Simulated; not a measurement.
Read the following structure.

```xyz
2
Lattice="3.9646 0.0000 0.0000 0.0000 3.9646 0.0000 0.0000 0.0000 3.9646" Properties=species:S:1:pos:R:3 pbc="T T T"
In    0.0000    0.0000    0.0000
Sb    1.9823    1.9823    1.9823
```

**What crystal do these data define?**

The compound is InSb. Space group: Pm-3m (No. 221). Lattice: primitive cubic. The prototype is caesium chloride (CsCl, B2) type. Atoms per cell: 2 (1 In, 1 Sb). Each In atom has eight Sb in a cubic arrangement at 3.43 Å around it. Sb is linked to eight In in a cubic arrangement at 3.43 Å. The bonds build a three-dimensional framework.

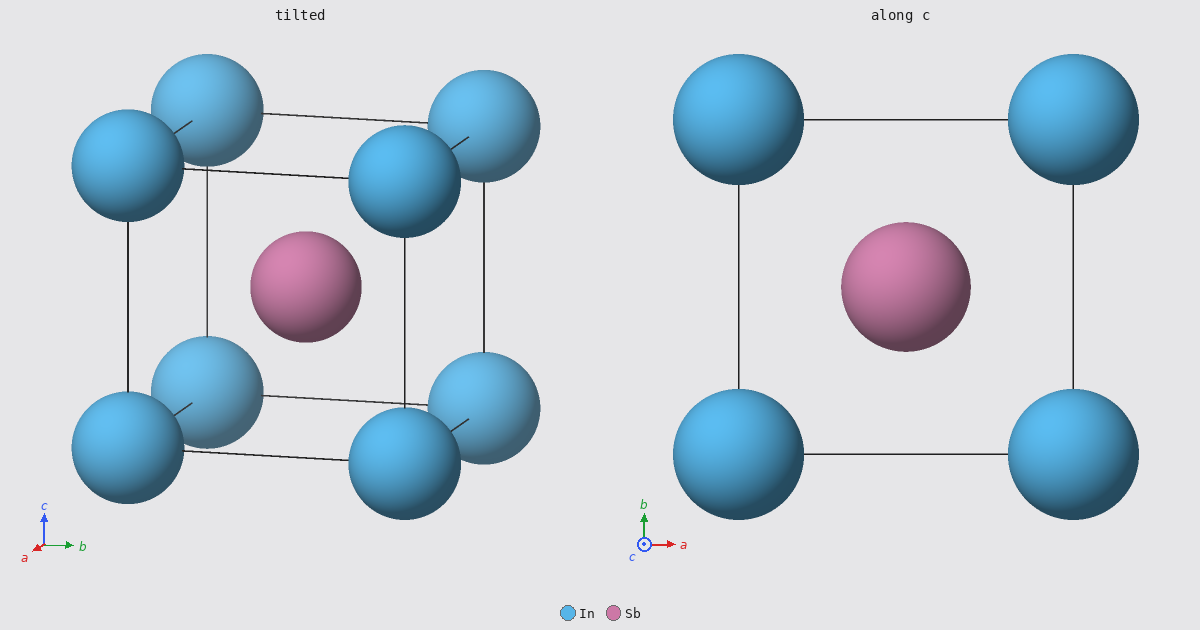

This spheres-only model is shown slightly off an axis and along the c axis. One conventional unit cell is framed, with atoms on its boundary repeated.

The structure comes from a structure listed in the Materials Project. The cell was then strained or its atoms displaced on purpose. It went into a calculation with the program.

At this level of theory the cell isn't at rest (stretched, at -7 GPa), so its distances can differ from those at equilibrium, the more so the softer the solid.

Cost: the LDA single point behind this (2 atoms in its input) took 7.5 s of wall time on one thread (processor not recorded). The program was a development build.
